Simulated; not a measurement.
**Run report: SiO$_{2}$, single-point calculation**

System: SiO$_{2}$ (P1, 12 atoms in the cell).
Method: DFT LDA, scalar-relativistic, plane waves, PAW, no spin polarisation.

The structure derives from a Materials Project entry. It belongs to a series of runs on one base structure; here: all atoms moved at random, sigma 0.02 A a component. Figures and captions count atoms from 1; the log counts them from 0 in places.

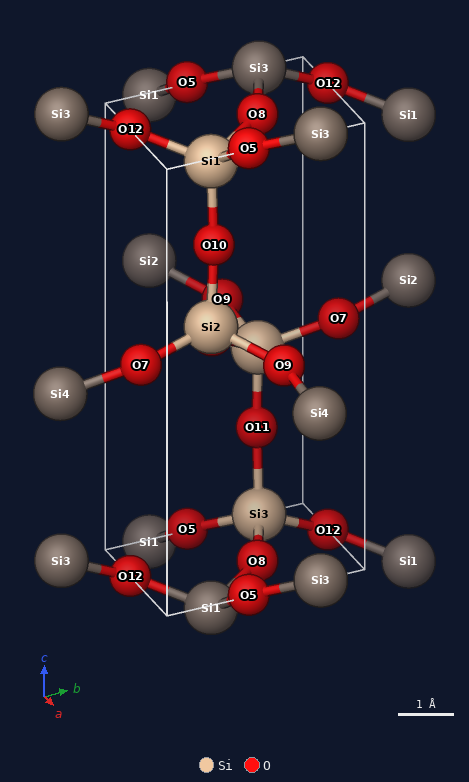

Fig. 1: The structure (ball-and-stick view of the cell of the calculation, seen slightly off an axis; neighbours outside the cell are drawn fainter; atoms are numbered from 1 in the order of the input). An atom can appear more than once, as a periodic image.

### Key numbers

| quantity | value |
| --- | --- |
| outcome | converged |
| space group (tolerance 0.01 Å) | P1 (1) |
| electrons treated | 64 |
| free energy | −6890.3497 eV |
| Fermi energy | 3.253 eV |
| gap on the k-point mesh | 5.22 eV |
| pressure | 0.82 GPa |
| largest force (length of the vector) | 4.158 eV/Å |
| hardware | 2 threads of Intel Xeon @ 2.50GHz (Skylake/Cascade Lake), 189 GiB of memory available, shared host |
| wall time | 56 s (CPU time 1.8 min) |
| peak memory | 0.69 GiB |

### The input
```yaml
crystal:
  lattice:
    - [5.0150050748, 0.0, 0.0]
    - [-2.5075025374, 4.3431217949, 0.0]
    - [0.0, 0.0, 8.5394404508]
  atoms:
    - { symbol: Si, position: [0.6679673314, 0.3268769288, 0.9351457492] }
    - { symbol: Si, position: [0.6632051247, 0.3277335574, 0.5636381727] }
    - { symbol: Si, position: [0.3377028286, 0.6729626265, 0.0594807791] }
    - { symbol: Si, position: [0.3345182108, 0.667955553, 0.4334222519] }
    - { symbol: O, position: [-0.0011889063, 0.4147756061, 0.0039517957] }
    - { symbol: O, position: [0.4092769298, 0.4120852534, 0.4978125774] }
    - { symbol: O, position: [0.5860138965, -0.0022590707, 0.5012441238] }
    - { symbol: O, position: [0.5860155388, 0.5870252859, 0.0012293048] }
    - { symbol: O, position: [0.0080079091, 0.5901774984, 0.5006381127] }
    - { symbol: O, position: [0.6699843419, 0.3406117494, 0.7469741282] }
    - { symbol: O, position: [0.3267507504, 0.6643743613, 0.2538073345] }
    - { symbol: O, position: [0.4117460442, -0.0023193494, 0.0026556699] }
basis:
  ecutwfc: 420
kpoints:
  mp_grid: { grid: [6, 6, 4] }
hamiltonian:
  xc: lda
scf:
  occupations: { method: gaussian, width: 0.05 }
output:
  forces: true
  stress: true
  eigenvalues: true
  write_density: true
  write_potential: true
  elf: true
  volumetric_format: npy
```

Command:
```bash
dft run input.yaml --threads 2 --pin off --max-ram 5120MiB --backend cpu --events-out ev --progress --plain --runs-dir out
```

### What the program printed
```
Engine: dft, x86_64-unknown-linux-gnu
Pseudopotentials: kind: paw
Pseudopotential: Si, paw, valence charge 4, recommended cutoff 420 eV (normal), Si.paw
Pseudopotential: O, paw, valence charge 6, recommended cutoff 420 eV (normal), O.paw
Functional definition: SPW92
  exchange = slater_x
  correlation = pw_c
Crystal: 12 atoms, lattice volume = 185.996 Å³
Basis set: ecut = 420 eV, 3671 PW (Γ)
Bands: 44, of which v1, the nominal top of the filled ones, is band 32 counted from 1 (31 counted from 0)
Symmetry: 1 space group operations
Space group: P1 (ITA 1), of the structure as read, at distance tolerance 5.7e-5 Å
k-points: 76 of 144 (time reversal used)
Non-local potential: Si, projectors of the file, l = 0: 2, l = 1: 2, l = 2: 2
Non-local potential: O, projectors of the file, l = 0: 2, l = 1: 2, l = 2: 1
PAW form: soft (Blöchl's): semilocal exchange-correlation on the pseudo side does not see the compensation charge
PAW frozen core: Si, regenerated for the run's functional, and the local potential with it (the file was generated under x = pbe(κ = 0.804, μ = 0.2195149727645171), c = pbe(β = 0.06672455060314922))
PAW frozen core: O, regenerated for the run's functional, and the local potential with it (the file was generated under x = pbe(κ = 0.804, μ = 0.2195149727645171), c = pbe(β = 0.06672455060314922))
PAW one-centre angular grid: Si, 110 points (default); XC on 64 Gauss nodes
PAW one-centre angular grid: O, 110 points (default); XC on 64 Gauss nodes
Initial density: superposition of atomic densities (neutral atoms: chi_scale 0, normalization atom), corrected by the library's trained network
Initial wavefunctions: pseudopotential atomic-orbital guess
Functional: x = slater, c = lda
SCF iter   1: F=—  HF=-6890.419656 eV  |F-HF|=—  |Δ(HF+E_count)|=         —  Δρ=1.20e-2  dr2=2.38e-1  ethr=1.77e-3  ⟨swp⟩=7.1  Hψ=17843  notcnv=0  defer=123
preconditioner: auto → Resta (q_TF=auto, 2.284 Å⁻¹)  ε∞=2.8  [insulator: Δε(μ)=5.042 eV  Ē_g=16.247 eV  σ=0.050 eV  W_gap=1.00  n_scr=36 (ndim 8)  ℏωp=21.8 eV  f_vac=0.279  D(μ)=0.00/eV (n_scr^D=0)  ε∞_Penn≈2.8]
SCF iter   2: F=—  HF=-6890.352221 eV  |F-HF|=—  |Δ(HF+E_count)|=   6.74e-2  Δρ=3.22e-3  dr2=5.95e-3  ethr=3.72e-4  ⟨swp⟩=2.3  Hψ=6368  notcnv=0  defer=354
SCF iter   3: F=—  HF=-6890.350422 eV  |F-HF|=—  |Δ(HF+E_count)|=   1.80e-3  Δρ=1.40e-3  dr2=1.93e-3  ethr=9.29e-6  ⟨swp⟩=2.8  Hψ=5527  notcnv=0  defer=354
SCF iter   4: F=—  HF=-6890.349906 eV  |F-HF|=—  |Δ(HF+E_count)|=   5.15e-4  Δρ=6.18e-4  dr2=4.09e-4  ethr=3.01e-6  ⟨swp⟩=1.0  Hψ=2990  notcnv=0  defer=354
SCF iter   5: F=—  HF=-6890.349796 eV  |F-HF|=—  |Δ(HF+E_count)|=   1.10e-4  Δρ=1.79e-4  dr2=4.35e-5  ethr=6.40e-7  ⟨swp⟩=2.0  Hψ=4936  notcnv=0  defer=354
SCF iter   6: F=—  HF=-6890.349688 eV  |F-HF|=—  |Δ(HF+E_count)|=   1.09e-4  Δρ=1.88e-5  dr2=9.42e-7  ethr=6.80e-8  ⟨swp⟩=2.0  Hψ=4481  notcnv=0  defer=354
SCF iter   7: F=-6890.349689 eV  HF=-6890.349689 eV  |F-HF|=7.11e-8  |Δ(HF+E_count)|=   1.35e-6  Δρ=3.73e-6  dr2=3.15e-8  ethr=1.56e-10  ⟨swp⟩=17.8  Hψ=27659  notcnv=0
SCF 1 converged in 7 iterations: F = -6890.349689 eV  dr2 = 3.15e-8
  greatest PAW one-centre occupation: 0.860 electrons in one spin orbital (limit 2), on the O atom at site 11 (counted from 0), in its partial waves of l = 0
SCF converged after 7 iterations
Free energy (F): -6890.349689 eV
Harris-Foulkes:  -6890.349689 eV  (|F-HF|=7.11e-8)
Internal energy: -6890.349689 eV  (E = F + TS)
E sigma→0 (E₀):  -6890.349689 eV
Fermi energy:    3.252548 eV
--- Per-component energies (eV) ---
  E_band       = -414.964134
  E_kinetic    = 1604.852140
  E_local      = -4918.908283  (includes V_loc(G=0)·N_el)
  E_nonlocal   = 503.110082
  E_hartree    = 1827.371492
  E_xc         = -802.903294
  E_vxc        = -939.546248  (∫ρ·V_xc dr)
  E_paw        = -3133.301861  (= ΣΔE_a)
  E_vpaw       = -319.237884  (= ΣTr[D̂ρ^β])
  E_aug_tail   = 0.021367  (compensation charges beyond the density's cutoff)
  E_ewald      = -1971.704028
  E_core_change = 1.112695  (= ΣΔE_core)
  E_smearing   = -0.000000  (= −TS)
  E_closure    = -0.000000  (closes the sum)
  Σ components = -6890.349689   (vs F -6890.349689, Δ=0.00e0)
--- Forces (eV/Å), atoms counted from 1 ---
  atom   1  Si    -0.86910645     1.25644965     0.18134765
  atom   2  Si     0.15061341     1.51477474    -2.16206046
  atom   3  Si     0.06124456    -1.93115325     2.59842513
  atom   4  Si     0.15535099    -0.21935479     2.13809589
  atom   5  O     -0.01788021    -0.15470938    -0.32791844
  atom   6  O      1.11339651    -0.41328499     0.42422756
  atom   7  O      0.23542675     0.10003803     0.01844496
  atom   8  O      1.00024084    -0.78070401    -0.62925736
  atom   9  O     -1.66123270    -1.04374080     0.71175902
  atom  10  O      0.01736801    -0.25213611     2.07013538
  atom  11  O      0.14936201     0.23607296    -4.14888783
  atom  12  O     -0.33480921     1.68775856    -0.87423965
  max |Σ_I F_I| component: 7.18e-5 eV/Å
--- Stress (GPa, compression-positive) ---
       -0.702577      -0.693416       0.262959
       -0.693416       1.275270      -0.241638
        0.262959      -0.241638       1.877660
  P = ⅓ Tr σ = 0.8168 GPa (8.168 kbar)
--- Band table (eV; the first three rows and the last of 76) ---
  k-point 0: bands = ["-18.9660", "-18.2879", "-17.4711", "-17.0909", "-16.7454", "-16.6238", "-16.3331", "-16.1109", "-9.4014", "-7.9717", "-6.2337", "-5.6591", "-5.5264", "-5.4000", "-4.9968", "-4.8910", "-2.7572", "-2.3667", "-2.2686", "-1.8932", "-1.8577", "-1.6070", "-1.5630", "-1.4919", "-1.3067", "-1.2899", "-0.6119", "-0.4704", "-0.3131", "-0.0057", "0.4663", "0.6121", "5.8608", "8.2305", "8.5296", "9.1495", "9.4864", "9.7044", "10.3042", "10.3952", "10.6183", "10.8933", "12.0749", "12.2270"]
  k-point 1: bands = ["-18.9465", "-18.3541", "-17.3735", "-17.0806", "-16.7488", "-16.6829", "-16.3369", "-16.1114", "-9.2731", "-8.2016", "-6.0830", "-5.6562", "-5.5253", "-5.4434", "-5.0003", "-4.8871", "-2.6487", "-2.3585", "-2.2468", "-1.9211", "-1.8904", "-1.6899", "-1.6114", "-1.5727", "-1.2900", "-1.2379", "-0.6073", "-0.4419", "-0.2128", "-0.0070", "0.3718", "0.6075", "6.0713", "7.4891", "9.1941", "9.3090", "9.3954", "9.7297", "10.2798", "10.3673", "10.6725", "11.0876", "11.7141", "12.0695"]
  k-point 2: bands = ["-18.9241", "-18.4161", "-17.2762", "-17.0517", "-16.7877", "-16.7327", "-16.3399", "-16.1119", "-9.0762", "-8.4836", "-5.9321", "-5.6427", "-5.5268", "-5.5127", "-4.9965", "-4.8886", "-2.5038", "-2.3447", "-2.2064", "-1.9804", "-1.9287", "-1.8309", "-1.6385", "-1.6228", "-1.2490", "-1.2216", "-0.6010", "-0.3542", "-0.2111", "-0.0047", "0.4006", "0.5112", "6.4928", "6.8552", "9.3128", "9.4579", "9.6005", "9.8467", "10.0989", "10.3458", "10.9175", "10.9922", "11.8390", "11.8649"]
  k-point 75: bands = ["-18.5647", "-18.1171", "-17.5011", "-17.3937", "-17.0495", "-16.7055", "-16.4673", "-16.2335", "-8.2928", "-7.8211", "-6.2936", "-6.2590", "-5.2881", "-5.0318", "-4.8082", "-4.5678", "-2.9004", "-2.6189", "-2.4877", "-2.2343", "-2.0382", "-1.8648", "-1.7122", "-1.6201", "-1.3629", "-1.1092", "-0.8325", "-0.4229", "-0.3928", "-0.1914", "-0.0015", "0.4229", "8.2801", "8.5945", "8.8153", "8.9851", "9.4007", "9.7758", "10.2738", "10.5073", "10.8742", "11.1656", "11.2298", "11.3639"]
```

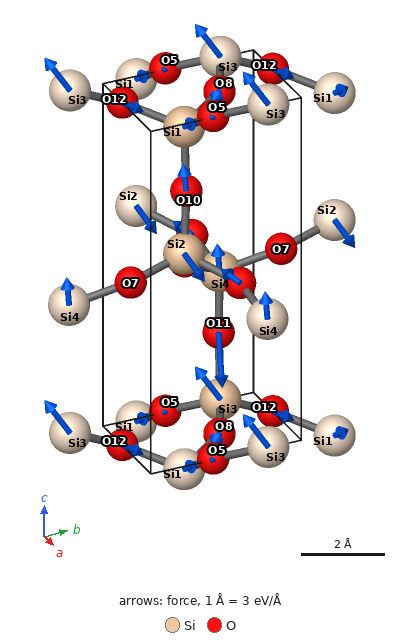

Fig. 2: Forces on the atoms as blue arrows (ball-and-stick view of the cell of the calculation, seen slightly off an axis; neighbours outside the cell are drawn fainter; atoms are numbered from 1 in the order of the input); the smallest are left out. The largest act on O11 (4.16 eV/Å); Si3 (3.24 eV/Å); Si2 (2.64 eV/Å); Si4 (2.15 eV/Å), among others. The geometry is not a stationary point of this energy.

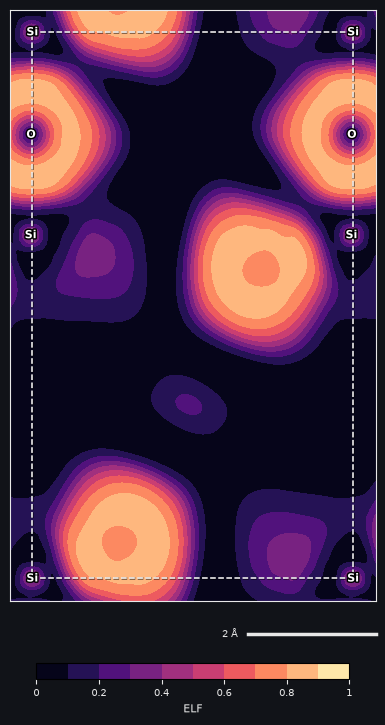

Fig. 3: ELF on the (010) plane of the conventional cell. Si–O (1.61 Å): the ELF peaks at about 0.85 between the atoms (a polar covalent bond). The fields are those of the smooth PAW valence density.

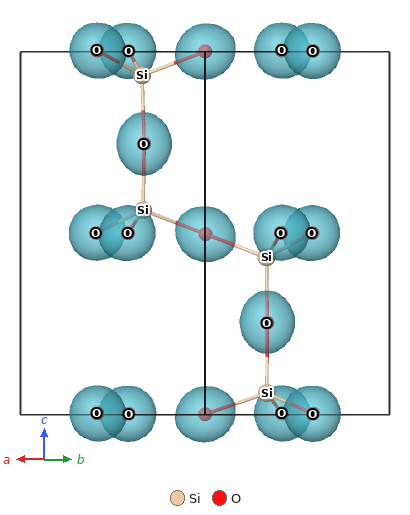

Fig. 4: Isosurface of the valence electron density at 1.5 e/Å³ (cyan), seen along [110]. Sticks mark near contacts. The outline is the cell set on symmetry axes. At this value the density breaks into separate islands; it holds about 50 % of the electrons treated as valence. It is pinched off along the Si–O (1.53 Å), Si–O (1.59 Å) and Si–O (1.63 Å) contacts. On the grid the lowest density along these lines, outside the cores, is 1.2 e/Å³ (Si–O, 1.53 Å), 1.1 e/Å³ (Si–O, 1.59 Å) and 1 e/Å³ (Si–O, 1.63 Å).
